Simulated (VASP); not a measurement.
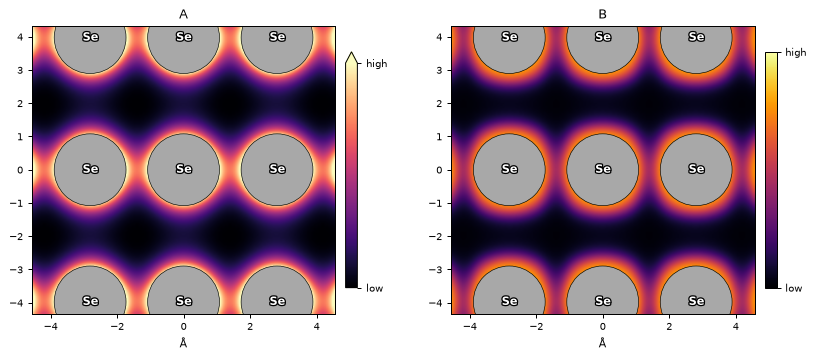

Se: 2 fields on the (110) plane of the conventional cell, with unlabelled colour scales. Grey discs cover the atomic cores.

Space group Pm-3m; a cell that goes back to a database of computed crystals (as listed there, or changed since), not necessarily the ambient phase.

All numbers below come from Kohn-Sham DFT of a periodic cell, PBE, VASP PAW PBE potentials, gw, light in VASP.

```
Se
1.0
     2.81056    0.00000    0.00000
     0.00000    2.81056    0.00000
     0.00000    0.00000    2.81056
Se
1
Direct
  0.00000 0.00000 0.00000
```

> Match the panels to the quantities (electron localisation function and valence pseudo-density).

Panel A: valence pseudo-density. Panel B: electron localisation function. From the grid: Se–Se (2.81 Å): the density is about 0.31 e/Å³ at the midpoint; the ELF is about 0.45 at the midpoint.

Run time: the PBE single point behind this needed 3.2 s of wall time on one MPI rank of AMD EPYC 7R43 (Zen 3). Launch command: `mpirun -np 1 vasp_std > vasp.out`. The host was shared with other jobs.
